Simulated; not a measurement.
# TlBiSe2: how the settings move a single-point run

Aim: see which settings change the result for TlBiSe2, by how much, and at what cost.

Computed with an electronic-structure code (reference: DFT, PBEsol, plane waves, PAW, unless a step's input says otherwise).

1 further run of the same task is left out (it didn't finish).

## 1. The starting structure

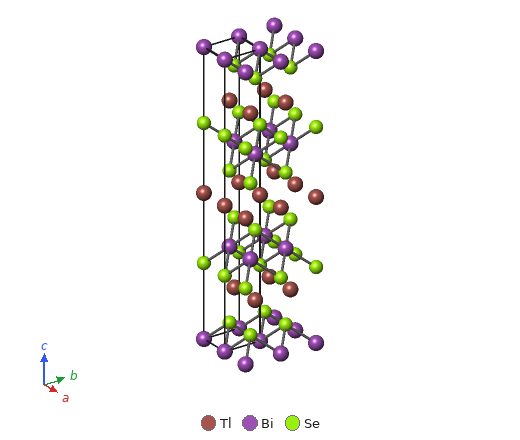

Start, viewed slightly off an axis; thallium brown, bismuth purple, selenium green. 2×2×1 cells are drawn. Atoms on the faces are drawn again on the opposite ones. The cell drawn here is the conventional one.

Coordinates:

```
Tl Bi Se
1.0
     2.12553    1.22718    7.51847
    -2.12553    1.22718    7.51847
     0.00000   -2.45435    7.51847
Tl Bi Se
1 1 2
Cartesian
  0.0000 0.0000 11.2777
  0.0000 0.0000 0.0000
  0.0000 0.0000 16.6862
  0.0000 0.0000 5.8692
```

## 2. The reference run

input.yaml reads:

```yaml
crystal:
  lattice:
    - [2.1255323918, 1.2271766986, 7.5184747516]
    - [-2.1255323918, 1.2271766986, 7.5184747516]
    - [0.0, -2.4543533972, 7.5184747516]
  atoms:
    - { symbol: Tl, position: [0.5, 0.5, 0.5] }
    - { symbol: Bi, position: [0.0, 0.0, 0.0] }
    - { symbol: Se, position: [0.7397887375, 0.7397887375, 0.7397887375] }
    - { symbol: Se, position: [0.2602112625, 0.2602112625, 0.2602112625] }
kpoints:
  mp_grid: { grid: [6, 6, 6] }
hamiltonian:
  xc: pbesol
scf:
  occupations: { method: fermi_dirac, width: 0.02 }
  n_extra_bands: 5
output:
  forces: true
  stress: true
  eigenvalues: true
  write_density: true
  write_potential: true
  elf: true
  volumetric_format: npy
```

Started as:

```
> dft run input.yaml --threads 4 --pin off --max-ram 4608MiB --backend cpu --events-out ev --progress --plain --runs-dir out
```

The log of the run, cut to the lines that bear on the results:

```text
Warning: RAYON_NUM_THREADS=4 ignored (pool sized by the plan → 4); use --threads N
[...]
scf.n_extra_bands = 5 over 30 filled bands (N_el = 60.0): the run solves 35 bands
[...]
Pseudopotentials: kind: paw
Pseudopotential: Tl, paw, valence charge 13, recommended cutoff 420 eV (normal), Tl.paw
Pseudopotential: Bi, paw, valence charge 15, recommended cutoff 420 eV (normal), Bi.paw
Pseudopotential: Se, paw, valence charge 16, recommended cutoff 420 eV (normal), Se.paw
Functional definition: PBEsol
[...]
Crystal: 4 atoms, lattice volume = 117.667 Å³
Basis set: ecut = 420 eV, 2299 PW (Γ), FFT grids on a1−a2, a2, −a2+a3, exchange–correlation on 60×108×60 points (8 copies of the dense FFT grid, shifted against one another)
Bands: 35, of which v1, the nominal top of the filled ones, is band 30 counted from 1 (29 counted from 0)
Symmetry: 12 space group operations
Space group: R-3m (ITA 166), of the structure as read, at distance tolerance 4.9e-5 Å
k-points: 32 of 216
[...]
SCF iter   1: F=—  HF=-34387.784481 eV  |F-HF|=—  |Δ(HF+E_count)|=         —  Δρ=2.97e-3  dr2=1.94e-2  ethr=1.77e-3  ⟨swp⟩=7.6  Hψ=4658  notcnv=0
[...]
SCF iter   8: F=-34387.776991 eV  HF=-34387.776991 eV  |F-HF|=2.20e-8  |Δ(HF+E_count)|=   7.67e-8  Δρ=4.14e-6  dr2=6.29e-8  ethr=1.67e-10  ⟨swp⟩=12.8  Hψ=9302  notcnv=0
[...]
SCF converged after 8 iterations
Free energy (F): -34387.776991 eV
[...]
E sigma→0 (E₀):  -34387.776887 eV
Entropy (-TS):   -0.000210 eV (-0.052 meV/atom)
Fermi energy:    8.515089 eV
[...]
--- Forces (eV/Å), atoms counted from 1 ---
  atom   1  Tl    -0.00000000     0.00000000     0.00000000
  atom   2  Bi     0.00000000     0.00000000     0.00000000
  atom   3  Se     0.00000000    -0.00000000     0.02890941
  atom   4  Se     0.00000000     0.00000000    -0.02890941
[...]
--- Stress (GPa, compression-positive) ---
       -0.736030       0.000000       0.000000
        0.000000      -0.736030      -0.000000
        0.000000      -0.000000      -1.048316
  P = ⅓ Tr σ = -0.8401 GPa (-8.401 kbar)
--- Band table (eV; the first three rows and the last of 32) ---
[...]
```

Run time: 9.3 s. Hardware: 4 threads of Intel Xeon at 2.50GHz (Skylake/Cascade Lake), shared host; peak memory 0.54 GiB.

## 3. Variant: mp_grid.shift [0.5, 0.5, 0.5]

input.yaml, as its differences from that of step 2:

```diff
@@ -11,3 +11,3 @@
 kpoints:
-  mp_grid: { grid: [6, 6, 6] }
+  mp_grid: { grid: [6, 6, 6], shift: [0.5, 0.5, 0.5] }
 hamiltonian:
@@ -21,5 +21 @@
   eigenvalues: true
-  write_density: true
-  write_potential: true
-  elf: true
-  volumetric_format: npy
```

Started as:

```
> dft run input.yaml --threads 4 --pin off --max-ram 4608MiB --backend cpu --events-out ev --progress --plain --runs-dir out
```

The log of the run, cut to the lines that bear on the results:

```text
Warning: RAYON_NUM_THREADS=4 ignored (pool sized by the plan → 4); use --threads N
[...]
scf.n_extra_bands = 5 over 30 filled bands (N_el = 60.0): the run solves 35 bands
[...]
[... 5 set-up lines as earlier in the session ...]
[...]
Crystal: 4 atoms, lattice volume = 117.667 Å³
Basis set: ecut = 420 eV, 2299 PW (Γ), FFT grids on a1−a3, a2−a3, a3, exchange–correlation on 60×60×108 points (8 copies of the dense FFT grid, shifted against one another)
Bands: 35, of which v1, the nominal top of the filled ones, is band 30 counted from 1 (29 counted from 0)
[... 1 set-up line as earlier in the session ...]
[...]
k-points: 28 of 216
[...]
SCF iter   1: F=—  HF=-34387.785274 eV  |F-HF|=—  |Δ(HF+E_count)|=         —  Δρ=2.98e-3  dr2=1.96e-2  ethr=1.77e-3  ⟨swp⟩=7.6  Hψ=4112  notcnv=0
[...]
SCF iter   7: F=-34387.777787 eV  HF=-34387.777787 eV  |F-HF|=2.23e-9  |Δ(HF+E_count)|=   2.49e-7  Δρ=3.52e-6  dr2=1.73e-8  ethr=1.67e-10  ⟨swp⟩=8.3  Hψ=3817  notcnv=0
[...]
SCF converged after 7 iterations
Free energy (F): -34387.777787 eV
[...]
E sigma→0 (E₀):  -34387.777786 eV
Entropy (-TS):   -0.000000 eV (-0.000 meV/atom)
Fermi energy:    8.524165 eV
[...]
--- Forces (eV/Å), atoms counted from 1 ---
  atom   1  Tl     0.00000000     0.00000000    -0.00000000
  atom   2  Bi     0.00000000     0.00000000    -0.00000000
  atom   3  Se     0.00000000     0.00000000     0.03072414
  atom   4  Se     0.00000000     0.00000000    -0.03072414
[...]
--- Stress (GPa, compression-positive) ---
       -0.739568       0.000000       0.000000
        0.000000      -0.739568      -0.000000
        0.000000      -0.000000      -1.062870
  P = ⅓ Tr σ = -0.8473 GPa (-8.473 kbar)
--- Band table (eV; the first three rows and the last of 28) ---
[...]
```

Run time: 6.1 s. Hardware: 4 threads of Intel Xeon at 2.50GHz (Skylake/Cascade Lake), shared host; peak memory 0.52 GiB.

Changing the k-point mesh moves the energy by -0.2 meV/atom, and the gap on the mesh goes from 0.04 to 0.44 eV. The energy is not variational in the mesh, so the sign tells nothing. A gap read on a mesh depends on which points the mesh holds, and a coarse mesh shifts the density too.

## 4. Variant: ecutwfc 250

input.yaml, as its differences from that of step 2:

```diff
@@ -21,5 +21,3 @@
   eigenvalues: true
-  write_density: true
-  write_potential: true
-  elf: true
-  volumetric_format: npy
+basis:
+  ecutwfc: 250
```

Started as:

```
> dft run input.yaml --threads 4 --pin off --max-ram 4608MiB --backend cpu --events-out ev --progress --plain --runs-dir out
```

The log of the run, cut to the lines that bear on the results:

```text
Warning: basis.ecutwfc = 250 eV is below the records' recommended 420 eV, and the density's cutoff is lower with it unless basis.ecutrho_ratio is high enough to keep the records' density cutoff: compare with a run at a higher cutoff
Warning: RAYON_NUM_THREADS=4 ignored (pool sized by the plan → 4); use --threads N
[...]
scf.n_extra_bands = 5 over 30 filled bands (N_el = 60.0): the run solves 35 bands
[...]
[... 5 set-up lines as earlier in the session ...]
[...]
Crystal: 4 atoms, lattice volume = 117.667 Å³
Basis set: ecut = 250 eV, 1075 PW (Γ), FFT grids on a1−a3, a2−a3, a3, exchange–correlation on 48×48×90 points (8 copies of the dense FFT grid, shifted against one another)
[...]
[... 2 set-up lines as earlier in the session ...]
k-points: 32 of 216
[...]
SCF iter   1: F=—  HF=-34385.464307 eV  |F-HF|=—  |Δ(HF+E_count)|=         —  Δρ=1.25e-2  dr2=9.50e-2  ethr=1.77e-3  ⟨swp⟩=7.1  Hψ=4208  notcnv=0
[...]
SCF iter   7: F=-34385.316961 eV  HF=-34385.316961 eV  |F-HF|=1.80e-8  |Δ(HF+E_count)|=   2.64e-7  Δρ=4.87e-6  dr2=5.04e-8  ethr=1.67e-10  ⟨swp⟩=8.0  Hψ=4386  notcnv=0
[...]
SCF converged after 7 iterations
Free energy (F): -34385.316961 eV
[...]
E sigma→0 (E₀):  -34385.316905 eV
Entropy (-TS):   -0.000112 eV (-0.028 meV/atom)
Fermi energy:    8.513728 eV
[...]
--- Forces (eV/Å), atoms counted from 1 ---
  atom   1  Tl    -0.00000000     0.00000000    -0.00000000
  atom   2  Bi     0.00000000     0.00000000    -0.00000000
  atom   3  Se     0.00000000     0.00000000    -0.00414621
  atom   4  Se     0.00000000    -0.00000000     0.00414621
[...]
--- Stress (GPa, compression-positive) ---
       -0.794250       0.000000      -0.000000
        0.000000      -0.794250      -0.000000
        0.000000      -0.000000      -1.112141
  P = ⅓ Tr σ = -0.9002 GPa (-9.002 kbar)
--- Band table (eV; the first three rows and the last of 32) ---
[...]
```

It took 3.9 s on 4 threads of Intel Xeon at 2.50GHz (Skylake/Cascade Lake), shared host; peak memory 0.44 GiB.

Changing the cutoff moves the energy by +615.0 meV/atom, and the gap on the mesh goes from 0.04 to 0.09 eV and the largest force goes from 0.03 to 0.00 eV/Å. The lower cutoff gives the higher energy: the smaller basis describes the state less well. The log warns that the cutoff is under what these potentials recommend, so the shift is basis error.

## 5. Changed: xc_grid 3

input.yaml, as its differences from that of step 2:

```diff
@@ -21,5 +21,3 @@
   eigenvalues: true
-  write_density: true
-  write_potential: true
-  elf: true
-  volumetric_format: npy
+basis:
+  xc_grid: 3
```

Started as:

```
> dft run input.yaml --threads 4 --pin off --max-ram 4608MiB --backend cpu --events-out ev --progress --plain --runs-dir out
```

The log of the run, cut to the lines that bear on the results:

```text
Warning: RAYON_NUM_THREADS=4 ignored (pool sized by the plan → 4); use --threads N
[...]
scf.n_extra_bands = 5 over 30 filled bands (N_el = 60.0): the run solves 35 bands
[...]
[... 5 set-up lines as earlier in the session ...]
[...]
Crystal: 4 atoms, lattice volume = 117.667 Å³
Basis set: ecut = 420 eV, 2299 PW (Γ), FFT grids on a1−a3, a2−a3, a3, exchange–correlation on 90×90×162 points (27 copies of the dense FFT grid, shifted against one another)
Bands: 35, of which v1, the nominal top of the filled ones, is band 30 counted from 1 (29 counted from 0)
[... 1 set-up line as earlier in the session ...]
[...]
k-points: 32 of 216
[...]
SCF iter   1: F=—  HF=-34387.784505 eV  |F-HF|=—  |Δ(HF+E_count)|=         —  Δρ=2.96e-3  dr2=1.94e-2  ethr=1.77e-3  ⟨swp⟩=7.5  Hψ=4642  notcnv=0
[...]
SCF iter   8: F=-34387.776992 eV  HF=-34387.776992 eV  |F-HF|=2.12e-8  |Δ(HF+E_count)|=   7.62e-8  Δρ=4.13e-6  dr2=6.29e-8  ethr=1.67e-10  ⟨swp⟩=8.0  Hψ=4875  notcnv=0
[...]
SCF converged after 8 iterations
Free energy (F): -34387.776992 eV
[...]
E sigma→0 (E₀):  -34387.776887 eV
Entropy (-TS):   -0.000210 eV (-0.052 meV/atom)
Fermi energy:    8.515089 eV
[...]
--- Forces (eV/Å), atoms counted from 1 ---
  atom   1  Tl    -0.00000000     0.00000000     0.00000000
  atom   2  Bi     0.00000000     0.00000000     0.00000000
  atom   3  Se     0.00000000    -0.00000000     0.02890908
  atom   4  Se     0.00000000     0.00000000    -0.02890908
[...]
--- Stress (GPa, compression-positive) ---
       -0.736033       0.000000       0.000000
        0.000000      -0.736033      -0.000000
        0.000000      -0.000000      -1.048320
  P = ⅓ Tr σ = -0.8401 GPa (-8.401 kbar)
--- Band table (eV; the first three rows and the last of 32) ---
[...]
```

Wall time 7.2 s (4 threads of Intel Xeon at 2.50GHz (Skylake/Cascade Lake), shared host); peak memory 0.57 GiB.

Changing the numerical grids hardly moves the energy: 0.0 meV/atom.

## 6. Variant: n_extra_bands 24

input.yaml, as its differences from that of step 2:

```diff
@@ -16,3 +16,3 @@
   occupations: { method: fermi_dirac, width: 0.02 }
-  n_extra_bands: 5
+  n_extra_bands: 24
 output:
@@ -21,5 +21 @@
   eigenvalues: true
-  write_density: true
-  write_potential: true
-  elf: true
-  volumetric_format: npy
```

Started as:

```
> dft run input.yaml --threads 4 --pin off --max-ram 4608MiB --backend cpu --events-out ev --progress --plain --runs-dir out
```

The log of the run, cut to the lines that bear on the results:

```text
Warning: RAYON_NUM_THREADS=4 ignored (pool sized by the plan → 4); use --threads N
[...]
scf.n_extra_bands = 24 over 30 filled bands (N_el = 60.0): the run solves 54 bands
[...]
[... 5 set-up lines as earlier in the session ...]
[...]
Crystal: 4 atoms, lattice volume = 117.667 Å³
Basis set: ecut = 420 eV, 2299 PW (Γ), FFT grids on a1−a3, a2−a3, a3, exchange–correlation on 60×60×108 points (8 copies of the dense FFT grid, shifted against one another)
Bands: 54, of which v1, the nominal top of the filled ones, is band 30 counted from 1 (29 counted from 0)
[... 1 set-up line as earlier in the session ...]
[...]
k-points: 32 of 216
[...]
SCF iter   1: F=—  HF=-34387.784495 eV  |F-HF|=—  |Δ(HF+E_count)|=         —  Δρ=2.97e-3  dr2=1.94e-2  ethr=1.77e-3  ⟨swp⟩=6.4  Hψ=7898  notcnv=0  defer=397
[...]
SCF iter   8: F=-34387.776991 eV  HF=-34387.776991 eV  |F-HF|=1.85e-8  |Δ(HF+E_count)|=   7.17e-8  Δρ=3.95e-6  dr2=5.50e-8  ethr=1.67e-10  ⟨swp⟩=14.8  Hψ=11292  notcnv=0
[...]
SCF converged after 8 iterations
Free energy (F): -34387.776991 eV
[...]
E sigma→0 (E₀):  -34387.776887 eV
Entropy (-TS):   -0.000210 eV (-0.052 meV/atom)
Fermi energy:    8.515086 eV
[...]
--- Forces (eV/Å), atoms counted from 1 ---
  atom   1  Tl    -0.00000000     0.00000000    -0.00000000
  atom   2  Bi     0.00000000     0.00000000     0.00000000
  atom   3  Se    -0.00000000     0.00000000     0.02890388
  atom   4  Se     0.00000000    -0.00000000    -0.02890388
[...]
--- Stress (GPa, compression-positive) ---
       -0.736031       0.000000       0.000000
        0.000000      -0.736031      -0.000000
        0.000000      -0.000000      -1.048308
  P = ⅓ Tr σ = -0.8401 GPa (-8.401 kbar)
--- Band table (eV; the first three rows and the last of 32) ---
[...]
```

It took 8.7 s on 4 threads of Intel Xeon at 2.50GHz (Skylake/Cascade Lake), shared host; peak memory 0.58 GiB.

Energy and cycle count are those of the reference, so the change (band count) left the result and the number of cycles as they were.

## 7. Changing settings: xc_grid 1

input.yaml, as its differences from that of step 2:

```diff
@@ -21,5 +21,3 @@
   eigenvalues: true
-  write_density: true
-  write_potential: true
-  elf: true
-  volumetric_format: npy
+basis:
+  xc_grid: 1
```

Started as:

```
> dft run input.yaml --threads 4 --pin off --max-ram 4608MiB --backend cpu --events-out ev --progress --plain --runs-dir out
```

The log of the run, cut to the lines that bear on the results:

```text
Warning: RAYON_NUM_THREADS=4 ignored (pool sized by the plan → 4); use --threads N
[...]
scf.n_extra_bands = 5 over 30 filled bands (N_el = 60.0): the run solves 35 bands
[...]
[... 5 set-up lines as earlier in the session ...]
[...]
Crystal: 4 atoms, lattice volume = 117.667 Å³
Basis set: ecut = 420 eV, 2299 PW (Γ), FFT grids on a1−a3, a2−a3, a3
Bands: 35, of which v1, the nominal top of the filled ones, is band 30 counted from 1 (29 counted from 0)
[... 2 set-up lines as earlier in the session ...]
k-points: 32 of 216
[...]
SCF iter   1: F=—  HF=-34387.784510 eV  |F-HF|=—  |Δ(HF+E_count)|=         —  Δρ=2.96e-3  dr2=1.94e-2  ethr=1.77e-3  ⟨swp⟩=7.5  Hψ=4642  notcnv=0
[...]
SCF iter   8: F=-34387.776996 eV  HF=-34387.776996 eV  |F-HF|=2.12e-8  |Δ(HF+E_count)|=   7.64e-8  Δρ=4.13e-6  dr2=6.29e-8  ethr=1.67e-10  ⟨swp⟩=8.1  Hψ=4867  notcnv=0
[...]
SCF converged after 8 iterations
Free energy (F): -34387.776996 eV
[...]
E sigma→0 (E₀):  -34387.776891 eV
Entropy (-TS):   -0.000210 eV (-0.052 meV/atom)
Fermi energy:    8.515094 eV
[...]
--- Forces (eV/Å), atoms counted from 1 ---
  atom   1  Tl    -0.00000000    -0.00000000    -0.00000000
  atom   2  Bi     0.00000000     0.00000000     0.00000000
  atom   3  Se     0.00000000    -0.00000000     0.02890998
  atom   4  Se     0.00000000     0.00000000    -0.02890998
[...]
--- Stress (GPa, compression-positive) ---
       -0.735998       0.000000      -0.000000
        0.000000      -0.735998      -0.000000
        0.000000      -0.000000      -1.048271
  P = ⅓ Tr σ = -0.8401 GPa (-8.401 kbar)
--- Band table (eV; the first three rows and the last of 32) ---
[...]
```

Run time: 7 s. Hardware: 4 threads of Intel Xeon at 2.50GHz (Skylake/Cascade Lake), shared host; peak memory 0.52 GiB.

Changing the numerical grids leaves the energy as it was (0.0 meV/atom).

## 8. Comparison

```
                             run     ending    energy change  pressure (GPa)  gap (eV)  force (eV/Å)  cycles   time
                       reference  converged                0            -0.8      0.04          0.03       8  9.3 s
1: mp_grid.shift [0.5, 0.5, 0.5]  converged    -0.2 meV/atom            -0.8      0.44          0.03       7  6.1 s
                  2: ecutwfc 250  converged  +615.0 meV/atom            -0.9      0.09          0.00       7  3.9 s
                    3: xc_grid 3  converged     0.0 meV/atom            -0.8      0.04          0.03       8  7.2 s
             4: n_extra_bands 24  converged     0.0 meV/atom            -0.8      0.04          0.03       8  8.7 s
                    5: xc_grid 1  converged     0.0 meV/atom            -0.8      0.04          0.03       8    7 s
```

Times don't compare one to one where runs were asked for different outputs or read a saved state (see the inputs); cycles may leave out searches for a lower state.

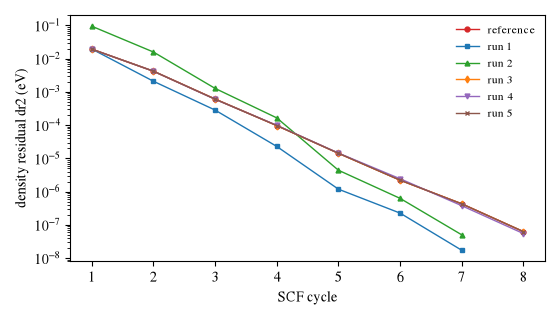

Residual by cycle in the longest SCF loop of each run; runs are numbered as in the table.

Of the converged runs whose energies compare with the reference's, «ecutwfc 250» moves the energy most (+615.0 meV/atom). Run 2 ran under the cutoff that the potentials recommend, as the log warns, so basis error is mixed into its values, and swamps them where the cutoff is far short. Of the variants the dearest is «n_extra_bands 24» (8.7 s), the cheapest «ecutwfc 250» (3.9 s), on a shared host.
